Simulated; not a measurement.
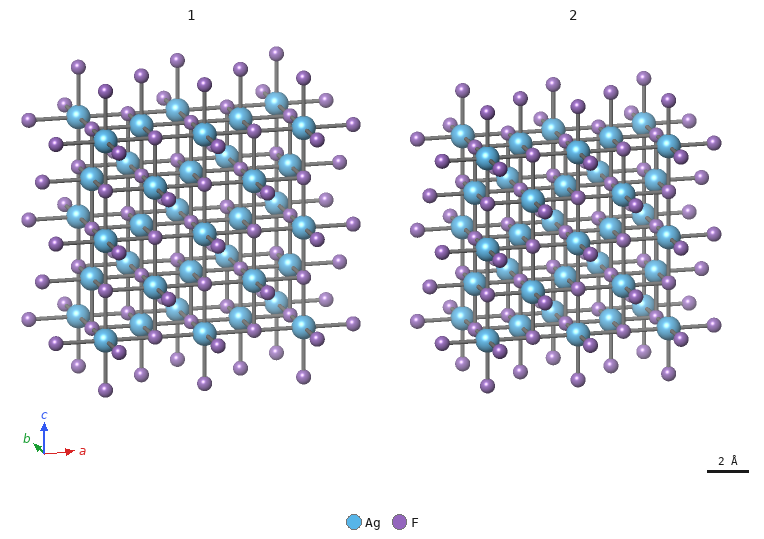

Two geometries of crystalline AgF (a generated structure, set up in Fm-3m) (coarse preliminary run), drawn at one scale. One is the start of a relaxation, the other its converged end. A ball-and-stick model of the conventional cell (4 times the calculation's cell), repeated 2 × 1 × 2 with one cell outlined, seen slightly off an axis. Lengths and directions refer to the drawn axes.

Level of theory: DFT PBE, scalar-relativistic, plane waves, PAW. (plane-wave cutoff 420 eV; k-point mesh 8 × 8 × 8; occupations gaussian; smearing width 0.1 eV; no spin polarisation; cell and atoms relaxed; force threshold 0.05 eV/Å; at most 60 steps)

Which one is relaxed?

Structure 1 is the relaxed one. Case: K → Ag on all its sites, cell and atoms relaxed. The energy falls by 0.558 eV per cell of the calculation in 5 accepted moves (7 points after the start). All forces vanish by symmetry, so only the cell relaxes. Pressure: 31.69 GPa at the start and 0.05 GPa at the end. At 2 points the geometry stayed and the basis and grid were re-selected for the new cell (energy shift of 66.6 meV per cell of the calculation at most each time). No atom moves by more than 0.005 Å relative to the cell. The volume changes by +30.9 %, with a = b = c 4.593 → 5.024 Å (+9.4 %). Some distances before and after: Ag–F 2.296 → 2.512 Å. The space group stays Fm-3m (No. 225). The run took 4 s on 1 thread of Intel(R) Xeon(R) 6975P-C (Granite Rapids), on a shared host, peak memory 0.33 GiB.
